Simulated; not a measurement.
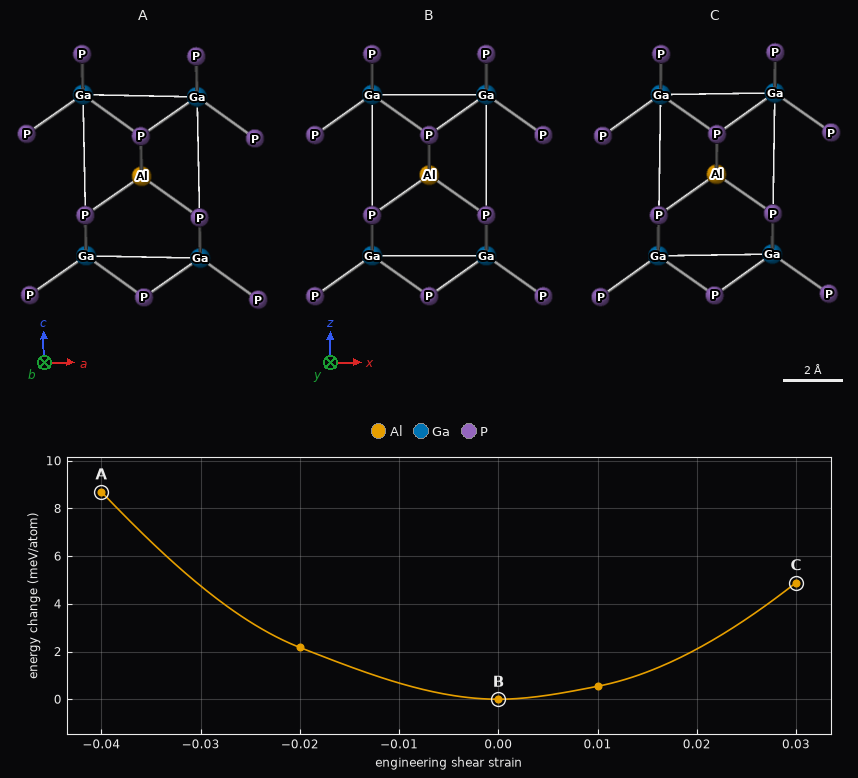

A crystal of AlGaP₂ (P-4m2): the cell is strained in shear in the xz plane, with the atoms kept at their fractional coordinates. x, y and z are the Cartesian axes of the input. The lettered frames are marked on the plot. Style: ball-and-stick. Shown: the cell of the calculation, along the b axis.

The calculation used DFT PBE, scalar-relativistic, plane waves, PAW. (plane-wave cutoff 420 eV; k-point mesh 8 × 8 × 6; occupations gaussian; smearing width 0.05 eV; no spin polarisation). Energies (free energies at the smearing named) are counted from the relaxed crystal.

Read off the main features of the energy profile.

The lowest computed point lies at the strain 0.00 (0.0 meV/atom). The end points stand at 8.7 meV/atom (−0.04) and 4.9 meV/atom (0.03). The curvature at zero strain, (1/V) d²E/dε², is about 83 GPa; it is C₅₅ with clamped ions. The distortion takes the space group from P-4m2 to Pm. At the strain −0.04 the cell of the drawing goes a 3.896 → 3.897 Å, c 5.502 → 5.503 Å, β 90.0° → 92.3°.

The computed points:

| engineering shear strain | energy change (meV/atom) |
| --- | --- |
| −0.040 | 8.7 |
| −0.020 | 2.2 |
| 0.000 | 0.0 |
| 0.010 | 0.5 |
| 0.030 | 4.9 |

Cost: 5 of the runs behind this (PBE single point; inputs of 4 atoms) took 9.3 to 28 s of wall time each (median 20 s), on one thread of Arm Neoverse V2. Launch command: `dft run input.yaml --threads 1 --pin off --max-ram 2560MiB --backend cpu --events-out ev --progress --plain --runs-dir out`. The hosts were shared, and the program was a development build.
